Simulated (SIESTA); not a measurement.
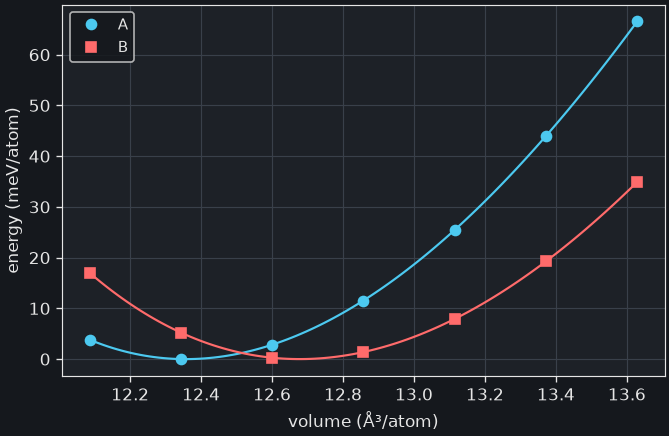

The figure compares two calculations of the energy against volume, each curve from its own zero. The first is for BaTiO₃, space group Pm-3m (No. 221).

The cell holds 5 atoms.

Calculation (SIESTA 5.4.2): DFT in numerical atomic orbitals with pseudopotentials, no spin polarisation; energies at scaled volumes of the given cell, shape and fractions fixed, counted from the fit's minimum, third-order Birch-Murnaghan fit. Level: LDA.

```
         setting                                                                     value
          k mesh                                                                     5×5×5
     occupations                                                               Fermi–Dirac
  smearing width                                                                   0.05 eV
      potentials  PseudoDojo 0.4 standard, converted to PSML, two zetas on semicore shells
program settings                                             basis DZP, mesh cutoff 800 Ry
```

In the second, the level changes from LDA to PBEsol. The second calculation uses k mesh 7×7×7.

Which of A and B is the second calculation, and what did the change do?

B. The equilibrium volume rises from 12.36 to 12.68 Å³/atom (+2.6 %) and the bulk modulus falls from 197 to 180 GPa (−8.6 %).

For both, limits of the calculation: mulliken charges of long orbitals.

V0 and the bulk modulus come from third-order Birch–Murnaghan fits.

Wall-clock times with 5 atoms in the input: LDA single point (7 runs), 85 s to 1.8 min each; PBEsol single point (7 runs), 3.4 to 5 min each; LDA equation of state, 11 min; PBEsol equation of state, 30 min. They ran on one thread of AMD EPYC 7R43 (Zen 3) or Arm Neoverse V2. Each time covers all that its run computed. The hosts were shared, so the times are rough.
